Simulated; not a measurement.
# Zr2Se: a trial structure relaxed, part 2 of 3

Where does Zr2Se go from the start given, structure listed in a database for this formula (Pnnm, No. 58)?

DFT PBE, scalar-relativistic, plane waves, PAW. The steps go on from the part before.

### Step 3. Relaxing cell and atoms

File input.yaml:

```yaml
crystal:
  lattice:
    - [12.70888338, 0.0, 0.0]
    - [0.0, 15.87225557, 0.0]
    - [0.0, 0.0, 3.61959819]
  atoms:
    - { symbol: Zr, position: [0.85091483, 0.97669504, 0.0] }
    - { symbol: Zr, position: [0.14908517, 0.02330496, 0.0] }
    - { symbol: Zr, position: [0.35091483, 0.52330496, 0.5] }
    - { symbol: Zr, position: [0.64908517, 0.47669504, 0.5] }
    - { symbol: Zr, position: [0.92272185, 0.74729757, 0.0] }
    - { symbol: Zr, position: [0.07727815, 0.25270243, 0.0] }
    - { symbol: Zr, position: [0.42272185, 0.75270243, 0.5] }
    - { symbol: Zr, position: [0.57727815, 0.24729757, 0.5] }
    - { symbol: Zr, position: [0.41613821, 0.91931806, 0.0] }
    - { symbol: Zr, position: [0.58386179, 0.08068194, 0.0] }
    - { symbol: Zr, position: [0.91613821, 0.58068194, 0.5] }
    - { symbol: Zr, position: [0.08386179, 0.41931806, 0.5] }
    - { symbol: Zr, position: [0.53259727, 0.61056615, 0.0] }
    - { symbol: Zr, position: [0.46740273, 0.38943385, 0.0] }
    - { symbol: Zr, position: [0.03259727, 0.88943385, 0.5] }
    - { symbol: Zr, position: [0.96740273, 0.11056615, 0.5] }
    - { symbol: Zr, position: [0.20085318, 0.7962244, 0.0] }
    - { symbol: Zr, position: [0.79914682, 0.2037756, 0.0] }
    - { symbol: Zr, position: [0.70085318, 0.7037756, 0.5] }
    - { symbol: Zr, position: [0.29914682, 0.2962244, 0.5] }
    - { symbol: Zr, position: [0.12262396, 0.57632372, 0.0] }
    - { symbol: Zr, position: [0.87737604, 0.42367628, 0.0] }
    - { symbol: Zr, position: [0.62262396, 0.92367628, 0.5] }
    - { symbol: Zr, position: [0.37737604, 0.07632372, 0.5] }
    - { symbol: Se, position: [0.57896415, 0.79289932, 0.0] }
    - { symbol: Se, position: [0.42103585, 0.20710068, 0.0] }
    - { symbol: Se, position: [0.07896415, 0.70710068, 0.5] }
    - { symbol: Se, position: [0.92103585, 0.29289932, 0.5] }
    - { symbol: Se, position: [0.75364287, 0.57992789, 0.0] }
    - { symbol: Se, position: [0.24635713, 0.42007211, 0.0] }
    - { symbol: Se, position: [0.25364287, 0.92007211, 0.5] }
    - { symbol: Se, position: [0.74635713, 0.07992789, 0.5] }
    - { symbol: Se, position: [0.31728789, 0.65082405, 0.0] }
    - { symbol: Se, position: [0.68271211, 0.34917595, 0.0] }
    - { symbol: Se, position: [0.81728789, 0.84917595, 0.5] }
    - { symbol: Se, position: [0.18271211, 0.15082405, 0.5] }
basis:
  ecutwfc: 420
kpoints:
  mp_grid: { grid: [4, 4, 10] }
hamiltonian:
  xc: pbe
scf:
  occupations: { method: gaussian, width: 0.1 }
output:
  forces: true
  stress: true
  eigenvalues: true
  write_density: true
  write_potential: true
  elf: true
  volumetric_format: npy
relax:
  adjacent_minimum: "off"
  f_tol: 0.01
  max_steps: 80
  cell: { stress_tol: 0.05 }
```

Started as:

```bash
> dft run input.yaml --threads 8 --pin off --max-ram 20480MiB --backend cpu --events-out ev --progress --plain --runs-dir out
```

Standard output:

```text
Warning: RAYON_NUM_THREADS=8 ignored (pool sized by the plan → 8); use --threads N
Engine: dft, aarch64-unknown-linux-gnu
Pseudopotentials: kind: paw
Pseudopotential: Zr, paw, valence charge 12, recommended cutoff 420 eV (normal), Zr.paw
Pseudopotential: Se, paw, valence charge 16, recommended cutoff 420 eV (normal), Se.paw
Functional definition: PBE
  parameter kappa = 0.804
  parameter beta = 0.06672455060314922
  exchange = pbe_x(kappa = kappa, mu = beta*pi^2/3)
  correlation = pbe_c(beta = beta)
Crystal: 36 atoms, lattice volume = 730.140 Å³
Basis set: ecut = 420 eV, 14171 PW (Γ), exchange–correlation on 180×216×50 points (8 copies of the dense FFT grid, shifted against one another)
Bands: 288, of which v1, the nominal top of the filled ones, is band 240 counted from 1 (239 counted from 0)
Symmetry: 8 space group operations
Space group: Pnnm (ITA 58), of the structure as read, at distance tolerance 9.0e-5 Å
k-points: 54 of 160
Non-local potential: Zr, projectors of the file, l = 0: 3, l = 1: 2, l = 2: 2, l = 3: 2
Non-local potential: Se, projectors of the file, l = 0: 2, l = 1: 2, l = 2: 3, l = 3: 1
PAW form: soft (Blöchl's): semilocal exchange-correlation on the pseudo side does not see the compensation charge
PAW one-centre angular grid: Zr, 590 points (default); XC on 64 Gauss nodes
PAW one-centre angular grid: Se, 590 points (default); XC on 64 Gauss nodes
Initial density: superposition of atomic densities (neutral atoms: chi_scale 0, normalization atom), corrected by the library's trained network
Initial wavefunctions: pseudopotential atomic-orbital guess
Functional: x = pbe(κ = 0.804, μ = 0.2195149727645171), c = pbe(β = 0.06672455060314922)
SCF iter   1: F=—  HF=-166075.161109 eV  |F-HF|=—  |Δ(HF+E_count)|=         —  Δρ=4.94e-3  dr2=7.18e-1  ethr=1.77e-3  ⟨swp⟩=4.7  Hψ=55323  notcnv=0
preconditioner: auto → Kerker (q_TF=auto, 2.544 Å⁻¹)  [metal: Δε(μ)=0.004 eV  Ē_g=6.545 eV  σ=0.100 eV  W_gap=0.02  n_scr=208 (ndim 8)  ℏωp=17.8 eV  f_vac=0.000  D(μ)=24.41/eV (n_scr^D=194)]
SCF iter   2: F=—  HF=-166075.110376 eV  |F-HF|=—  |Δ(HF+E_count)|=   5.07e-2  Δρ=2.41e-3  dr2=9.58e-2  ethr=1.50e-4  ⟨swp⟩=1.0  Hψ=17928  notcnv=0  defer=4
SCF iter   3: F=—  HF=-166075.103946 eV  |F-HF|=—  |Δ(HF+E_count)|=   6.43e-3  Δρ=8.80e-4  dr2=1.25e-2  ethr=2.00e-5  ⟨swp⟩=2.0  Hψ=15358  notcnv=0  defer=4
SCF iter   4: F=—  HF=-166075.102519 eV  |F-HF|=—  |Δ(HF+E_count)|=   1.43e-3  Δρ=1.90e-4  dr2=6.53e-4  ethr=2.59e-6  ⟨swp⟩=2.3  Hψ=25512  notcnv=0  defer=4
SCF iter   5: F=—  HF=-166075.102262 eV  |F-HF|=—  |Δ(HF+E_count)|=   2.57e-4  Δρ=1.01e-4  dr2=1.50e-4  ethr=1.36e-7  ⟨swp⟩=2.0  Hψ=25506  notcnv=0  defer=4
SCF iter   6: F=—  HF=-166075.102246 eV  |F-HF|=—  |Δ(HF+E_count)|=   1.63e-5  Δρ=3.18e-5  dr2=1.74e-5  ethr=3.13e-8  ⟨swp⟩=2.0  Hψ=17380  notcnv=0  defer=4
SCF iter   7: F=—  HF=-166075.102001 eV  |F-HF|=—  |Δ(HF+E_count)|=   2.45e-4  Δρ=1.12e-5  dr2=2.77e-6  ethr=3.62e-9  ⟨swp⟩=2.0  Hψ=17604  notcnv=0  defer=4
SCF iter   8: F=—  HF=-166075.102001 eV  |F-HF|=—  |Δ(HF+E_count)|=   2.06e-7  Δρ=4.10e-6  dr2=3.00e-7  ethr=5.78e-10  ⟨swp⟩=2.0  Hψ=25500  notcnv=0  defer=4
SCF iter   9: F=-166075.102000 eV  HF=-166075.102001 eV  |F-HF|=1.30e-8  |Δ(HF+E_count)|=   5.47e-8  Δρ=1.37e-6  dr2=2.75e-8  ethr=2.08e-11  ⟨swp⟩=12.5  Hψ=106787  notcnv=0
SCF 1 converged in 9 iterations: F = -166075.102000 eV  dr2 = 2.75e-8
relax step   1: F+E_penalty+E_count = -166075.10200049 eV  Δ(F+E_penalty+E_count) = +0.000e0 eV  max|allowed force component| = 7.793e-2 eV/Å  Δτ_max = 0.0000 Å  P = +0.316 GPa  Ω = 730.140 Å³  (9 SCF iters, dr2 threshold 1.00e-7 eV, accepted)
[... 15 lines left out ...]
relax step   2: F+E_penalty+E_count = -166075.07463948 eV  Δ(F+E_penalty+E_count) = +2.736e-2 eV  max|allowed force component| = 1.908e-1 eV/Å  Δτ_max = 0.0458 Å  P = -0.709 GPa  Ω = 736.054 Å³  energy of the carried Pulay correction = -7.568e-4 eV  (8 SCF iters, dr2 threshold 5.82e-7 eV, rejected (line search))
[... 17 lines left out ...]
relax step   3: F+E_penalty+E_count = -166075.11266347 eV  Δ(F+E_penalty+E_count) = -1.066e-2 eV  max|allowed force component| = 1.342e-2 eV/Å  Δτ_max = 0.0189 Å  P = -0.033 GPa  Ω = 731.977 Å³  energy of the carried Pulay correction = -2.356e-4 eV  (11 SCF iters, accepted)
[... 14 lines left out ...]
relax step   4: F+E_penalty+E_count = -166075.11304476 eV  Δ(F+E_penalty+E_count) = -3.813e-4 eV  max|allowed force component| = 3.651e-3 eV/Å  Δτ_max = 0.0059 Å  P = -0.001 GPa  Ω = 731.721 Å³  energy of the carried Pulay correction = -2.028e-4 eV  (8 SCF iters, dr2 threshold 1.13e-8 eV, accepted)
[... 8 lines left out ...]
relax step   5: F+E_penalty+E_count = -166075.11324979 eV  Δ(F+E_penalty+E_count) = -2.050e-4 eV  max|allowed force component| = 3.662e-3 eV/Å  Δτ_max = 0.0000 Å  P = -0.001 GPa  Ω = 731.721 Å³  stress off target by 2.64e-3 GPa  SCF on the basis re-selected at this cell (its energy is not comparable with the rows above)  (4 SCF iters)
basis re-selected at this cell: Δ(F+E_penalty+E_count) = -2.050e-4 eV, ΔP = +0.000 GPa vs the last step (what re-selecting the basis moved, of the pressure what is left beyond the Pulay correction that the steps carried, after the strain that the cell walked since its last selection, with what the two solves' SCF thresholds leave and, on support functions, any second-order correction that the steps lacked; it is no measure of the basis error at this ecutwfc). This SCF's stress stands 2.64e-3 GPa from its target on what of the cell is left free (relax.cell.stress_tol is 5.00e-2 GPa) and its largest allowed force component is 3.66e-3 eV/Å (relax.f_tol is 1.00e-2 eV/Å): within both
SCF converged after 4 iterations
Free energy (F): -166075.113250 eV
Harris-Foulkes:  -166075.113250 eV  (|F-HF|=0.00e0)
Internal energy: -166074.993108 eV  (E = F + TS)
E sigma→0 (E₀):  -166075.053179 eV
Entropy (-TS):   -0.120142 eV (-3.337 meV/atom)
Fermi energy:    15.097816 eV
--- Per-component energies (eV) ---
  E_band       = -5671.708731
  E_kinetic    = 9463.870540
  E_local      = -41238.958911  (includes V_loc(G=0)·N_el)
  E_nonlocal   = -5217.003067
  E_hartree    = 18219.687875
  E_xc         = -5157.147256
  E_vxc        = -5799.467106  (∫ρ·V_xc dr)
  E_paw        = -93844.781226  (= ΣΔE_a)
  E_vpaw       = 680.482116  (= ΣTr[D̂ρ^β])
  E_aug_tail   = -0.006571  (compensation charges beyond the density's cutoff)
  E_ewald      = -48300.654493
  E_smearing   = -0.120142  (= −TS)
  E_closure    = 0.000000  (closes the sum)
  Σ components = -166075.113250   (vs F -166075.113250, Δ=0.00e0)
--- Forces (eV/Å), atoms counted from 1 ---
  atom   1  Zr     0.00150561    -0.00024953     0.00000000
  atom   2  Zr    -0.00150561     0.00024953    -0.00000000
  atom   3  Zr     0.00150561     0.00024953    -0.00000000
  atom   4  Zr    -0.00150561    -0.00024953     0.00000000
  atom   5  Zr     0.00086708    -0.00215082    -0.00000000
  atom   6  Zr    -0.00086708     0.00215082     0.00000000
  atom   7  Zr     0.00086708     0.00215082     0.00000000
  atom   8  Zr    -0.00086708    -0.00215082    -0.00000000
  atom   9  Zr     0.00167621    -0.00092999    -0.00000000
  atom  10  Zr    -0.00167621     0.00092999     0.00000000
  atom  11  Zr     0.00167621     0.00092999    -0.00000000
  atom  12  Zr    -0.00167621    -0.00092999     0.00000000
  atom  13  Zr     0.00202858    -0.00122339    -0.00000000
  atom  14  Zr    -0.00202858     0.00122339     0.00000000
  atom  15  Zr     0.00202858     0.00122339     0.00000000
  atom  16  Zr    -0.00202858    -0.00122339    -0.00000000
  atom  17  Zr    -0.00081576    -0.00062831     0.00000000
  atom  18  Zr     0.00081576     0.00062831    -0.00000000
  atom  19  Zr    -0.00081576     0.00062831     0.00000000
  atom  20  Zr     0.00081576    -0.00062831    -0.00000000
  atom  21  Zr    -0.00366191     0.00137251     0.00000000
  atom  22  Zr     0.00366191    -0.00137251    -0.00000000
  atom  23  Zr    -0.00366191    -0.00137251     0.00000000
  atom  24  Zr     0.00366191     0.00137251    -0.00000000
  atom  25  Se    -0.00255872     0.00023608    -0.00000000
  atom  26  Se     0.00255872    -0.00023608     0.00000000
  atom  27  Se    -0.00255872    -0.00023608     0.00000000
  atom  28  Se     0.00255872     0.00023608    -0.00000000
  atom  29  Se     0.00011765     0.00350926    -0.00000000
  atom  30  Se    -0.00011765    -0.00350926     0.00000000
  atom  31  Se     0.00011765    -0.00350926    -0.00000000
  atom  32  Se    -0.00011765     0.00350926     0.00000000
  atom  33  Se     0.00032243     0.00081743     0.00000000
  atom  34  Se    -0.00032243    -0.00081743    -0.00000000
  atom  35  Se     0.00032243    -0.00081743     0.00000000
  atom  36  Se    -0.00032243     0.00081743    -0.00000000
  max |Σ_I F_I| component: 1.41e-18 eV/Å
--- Stress (GPa, compression-positive) ---
        0.000964      -0.000000       0.000000
       -0.000000      -0.002640       0.000000
        0.000000       0.000000      -0.001100
  P = ⅓ Tr σ = -0.0009 GPa (-0.009 kbar)
--- Band table (eV; the first three rows and the last of 54) ---
  k-point 0: bands = ["-34.1942", "-34.1942", "-34.1942", "-34.1942", "-34.1899", "-34.1899", "-34.1899", "-34.1899", "-34.1846", "-34.1846", "-34.1846", "-34.1846", "-34.1812", "-34.1812", "-34.1812", "-34.1812", "-34.1744", "-34.1744", "-34.1744", "-34.1744", "-34.0134", "-34.0133", "-34.0133", "-34.0133", "-34.0121", "-34.0121", "-34.0121", "-34.0121", "-34.0072", "-34.0071", "-34.0070", "-34.0070", "-33.9985", "-33.9985", "-33.9985", "-33.9985", "-33.9917", "-33.9916", "-33.9916", "-33.9915", "-33.9294", "-33.9284", "-33.9226", "-33.9221", "-33.8747", "-33.8729", "-33.8663", "-33.8646", "-33.8640", "-33.8640", "-33.8635", "-33.8613", "-33.8315", "-33.8308", "-33.8307", "-33.8296", "-33.8037", "-33.8037", "-33.8037", "-33.8037", "-33.8032", "-33.8030", "-33.8023", "-33.8019", "-33.7916", "-33.7908", "-33.7908", "-33.7908", "-33.7908", "-33.7906", "-33.7897", "-33.7895", "-33.7846", "-33.7832", "-33.7803", "-33.7799", "-33.5156", "-33.5153", "-33.5106", "-33.5103", "-33.4780", "-33.4778", "-33.4775", "-33.4773", "-12.2813", "-12.2665", "-12.2401", "-12.2302", "-12.2220", "-12.2068", "-12.1554", "-12.1436", "-12.1162", "-12.1124", "-12.1022", "-12.0964", "-12.0725", "-12.0693", "-12.0448", "-12.0447", "-12.0220", "-12.0200", "-12.0178", "-12.0158", "-12.0071", "-12.0019", "-11.9789", "-11.9779", "-11.9639", "-11.9632", "-11.9594", "-11.9587", "-11.9540", "-11.9479", "-11.9351", "-11.9336", "-11.9042", "-11.9041", "-11.8983", "-11.8979", "-11.8783", "-11.8759", "-11.8713", "-11.8617", "-11.8256", "-11.8244", "-11.8217", "-11.8085", "-11.7728", "-11.7597", "-11.7597", "-11.7460", "-11.6203", "-11.6177", "-11.6096", "-11.6086", "-11.5691", "-11.5573", "-11.5322", "-11.5246", "-11.5244", "-11.5123", "-11.4746", "-11.4679", "-11.4678", "-11.4491", "-11.4398", "-11.4092", "-11.3952", "-11.3846", "-11.3293", "-11.3286", "-11.3250", "-11.3235", "-11.3101", "-11.3086", "-0.1214", "0.1059", "0.1299", "0.1829", "0.2865", "0.3741", "0.4593", "0.5182", "0.5834", "0.6042", "0.7774", "0.8085", "8.3284", "8.4113", "8.5285", "8.6116", "8.6875", "8.8787", "8.9150", "9.0445", "9.0530", "9.0742", "9.1696", "9.3653", "9.5071", "9.7763", "9.8936", "10.0118", "10.0565", "10.2657", "10.2954", "10.5206", "10.6290", "10.6838", "10.7002", "10.7810", "10.8886", "10.9020", "10.9392", "11.0977", "11.2198", "11.2407", "11.2757", "11.3396", "11.5970", "11.8015", "11.8509", "11.8949", "12.0838", "12.5177", "12.8035", "12.8187", "12.8686", "12.9488", "13.0562", "13.1416", "13.1519", "13.2196", "13.2231", "13.3516", "13.4617", "13.5827", "13.5993", "13.7137", "13.7832", "13.8582", "14.0239", "14.0700", "14.2988", "14.5022", "14.5125", "14.5193", "14.6360", "14.8283", "14.9784", "15.0430", "15.0943", "15.1407", "15.1579", "15.2438", "15.2691", "15.4091", "15.4672", "15.4836", "15.4931", "15.5537", "15.6224", "15.6277", "15.6753", "15.7060", "15.7237", "15.7359", "15.8419", "15.8449", "15.8496", "15.9023", "15.9077", "15.9831", "16.1006", "16.2996", "16.3053", "16.3089", "16.3334", "16.3534", "16.3831", "16.4284", "16.4393", "16.5137", "16.5395", "16.5564", "16.6065", "16.6142", "16.7063", "16.7976", "16.8047", "16.8198", "16.8615", "16.8788", "17.0450", "17.0554", "17.0892", "17.1690", "17.1807", "17.1920", "17.2090", "17.2950", "17.3325", "17.4493", "17.4631", "17.5473", "17.5528", "17.6417"]
[... 3 lines left out ...]
--- Relaxed structure (4 steps of the walk, 3 accepted, 1 SCFs on fresh bases) ---
  F+E_penalty+E_count = -166075.11324979 eV   max|allowed force component| = 3.662e-3 eV/Å   (the final SCF, on the basis selected at the relaxed cell)
  cell:  # Å, volume = 731.7208 Å³
    - [12.698682011892652, -9.513672703694326e-34, -6.7954635495064e-35]
    - [-1.3579105661143891e-33, 15.861029691704406, -4.243462267665601e-35]
    - [-1.9354058754455534e-35, -9.677029377227767e-36, 3.632916298721813]
  atoms:
    - { symbol: Zr, position: [0.8501959110752765, 0.9763882045910672, 0.0] }
    - { symbol: Zr, position: [0.1498040889247236, 0.02361179540893264, 0.0] }
    - { symbol: Zr, position: [0.3501959110752763, 0.5236117954089328, 0.5] }
    - { symbol: Zr, position: [0.6498040889247235, 0.47638820459106734, 0.5] }
    - { symbol: Zr, position: [0.9225800433752661, 0.7471796711173306, 0.0] }
    - { symbol: Zr, position: [0.0774199566247339, 0.2528203288826692, -6.681911775230489e-52] }
    - { symbol: Zr, position: [0.42258004337526606, 0.7528203288826691, 0.5] }
    - { symbol: Zr, position: [0.577419956624734, 0.24717967111733072, 0.5] }
    - { symbol: Zr, position: [0.4162819691004665, 0.9195065820495212, 0.0] }
    - { symbol: Zr, position: [0.5837180308995336, 0.08049341795047886, 0.0] }
    - { symbol: Zr, position: [0.9162819691004666, 0.5804934179504787, 0.5] }
    - { symbol: Zr, position: [0.08371803089953346, 0.41950658204952107, 0.5] }
    - { symbol: Zr, position: [0.5321660080076033, 0.6100469680741059, 0.0] }
    - { symbol: Zr, position: [0.4678339919923968, 0.3899530319258942, 2.6727647100921956e-51] }
    - { symbol: Zr, position: [0.03216600800760321, 0.8899530319258941, 0.5] }
    - { symbol: Zr, position: [0.9678339919923968, 0.11004696807410581, 0.5] }
    - { symbol: Zr, position: [0.19909738586620146, 0.796521798874233, -2.6727647100921956e-51] }
    - { symbol: Zr, position: [0.8009026141337987, 0.20347820112576687, 0.0] }
    - { symbol: Zr, position: [0.6990973858662013, 0.7034782011257668, 0.5] }
    - { symbol: Zr, position: [0.3009026141337985, 0.2965217988742331, 0.5] }
    - { symbol: Zr, position: [0.12262353947440428, 0.5758841675116791, 0.0] }
    - { symbol: Zr, position: [0.8773764605255957, 0.4241158324883209, -2.6727647100921956e-51] }
    - { symbol: Zr, position: [0.6226235394744043, 0.9241158324883209, 0.5] }
    - { symbol: Zr, position: [0.37737646052559576, 0.0758841675116791, 0.5] }
    - { symbol: Se, position: [0.5787985022595432, 0.7933856544094289, 0.0] }
    - { symbol: Se, position: [0.4212014977404568, 0.206614345590571, 0.0] }
    - { symbol: Se, position: [0.07879850225954321, 0.7066143455905709, 0.5] }
    - { symbol: Se, position: [0.9212014977404568, 0.293385654409429, 0.5] }
    - { symbol: Se, position: [0.7540454858014832, 0.5804048813017936, 0.0] }
    - { symbol: Se, position: [0.24595451419851647, 0.4195951186982065, -1.3363823550460978e-51] }
    - { symbol: Se, position: [0.25404548580148356, 0.9195951186982064, 0.5] }
    - { symbol: Se, position: [0.7459545141985167, 0.0804048813017935, 0.5] }
    - { symbol: Se, position: [0.3168701799234081, 0.6515877834251503, 0.0] }
    - { symbol: Se, position: [0.6831298200765917, 0.3484122165748495, 0.0] }
    - { symbol: Se, position: [0.8168701799234083, 0.8484122165748494, 0.5] }
    - { symbol: Se, position: [0.18312982007659187, 0.15158778342515047, 0.5] }
```

It took 18 min on 8 threads of Arm Neoverse V1, shared host; peak memory 13 GiB.

Relaxation path:

```
step  energy from step 1 (eV/cell)  largest force component (eV/Å)  pressure (GPa)  volume (Å³)
   1                        0.0000                          0.0779            0.32       730.14
   2                        0.0274                          0.1908           -0.71       736.05
   3                       -0.0107                          0.0134           -0.03       731.98
   4                       -0.0110                          0.0037            0.00       731.72
   5                       -0.0112                          0.0037            0.00       731.72
```

Step 1 is the start. Step 5 repeats the geometry before it on a plane-wave basis chosen anew for that cell, so its energy need not be comparable with the rows above. Step 2 was tried and not accepted.

|  | before | after | change |
| --- | --- | --- | --- |
| a (Å) | 12.709 | 12.699 | -0.1 % |
| b (Å) | 15.872 | 15.861 | -0.1 % |
| c (Å) | 3.620 | 3.633 | +0.4 % |
| volume (Å³/atom) | 20.28 | 20.33 | +0.2 % |
| shortest distance (Å) | 2.741 | 2.742 | 0.0 % |
| space group (0.01 Å) | Pnnm | Pnnm | same |

The run keeps the 8 symmetry operations of the start, so it could not have lowered the symmetry.

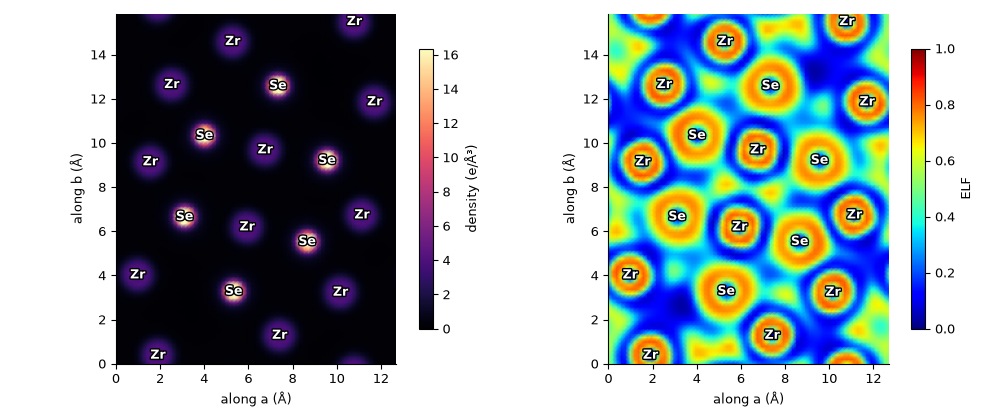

Density (left) and ELF (right) in a lattice plane of the grid's cell (edges 12.70 and 15.86 Å, at 0.000 of the third edge), which holds Zr and Se. Only atoms in the plane are labelled; the density scale stops at 16.36 e/Å³. Both are smooth fields of the valence electrons: close to the nuclei they are not physical.

Maxima of ELF outside the ion cores: 0.80 in the shell around Se, 0.8 Å from Se; 0.72 between the atoms, 2.0 Å from Zr.

[end of part 2 of 3]
